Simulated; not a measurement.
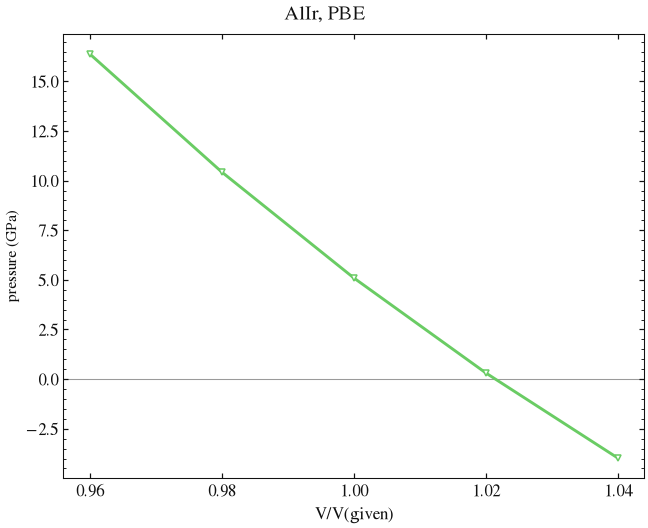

The picture above shows the pressure against V/V(given) for AlIr, space group Pm-3m (No. 221).

Cell as given: a = 2.995 Å, b = 2.995 Å, c = 2.995 Å, α = 90.00°, β = 90.00°, γ = 90.00°; 2 atoms.

Computed with an electronic-structure code: periodic Kohn-Sham DFT of a crystal at fixed atoms, scaled to the stated factor times the given cell; pressure positive in compression. Level: PBE.

| setting | value |
| --- | --- |
| method | frozen-core PAW |
| relativity | scalar |
| k mesh | 14×14×14 |
| occupations | Fermi–Dirac |
| smearing width | 0.05 eV |
| wave cutoff | 420 eV |
| PAW set | soft_2 |

V(given) is 13.43 Å³/atom.

Question: Read off the course of the pressure.

Answer: It falls from 16.4 GPa at V/V(given) 0.96 to −4.0 GPa at 1.04, and changes sign near 1.02.

Question: What does the calculation give for the volume at zero pressure from a fit of the pressures?

Answer: 13.7 Å³/atom.

Limits of the calculation: no spin-orbit coupling on heavy atoms.

The computed values:

| V/V(given) | pressure (GPa) |
| --- | --- |
| 0.96 | 16.4 |
| 0.98 | 10.4 |
| 1.00 | 5.1 |
| 1.02 | 0.3 |
| 1.04 | −4.0 |

Time and hardware: 5 timed runs behind this (inputs of 2 atoms) needed 2.2 to 13 s of wall time each (median 2.4 s), on one thread of Intel Xeon Platinum 8581C (Emerald Rapids). The hosts were shared, so the times are rough. The program was a development build.
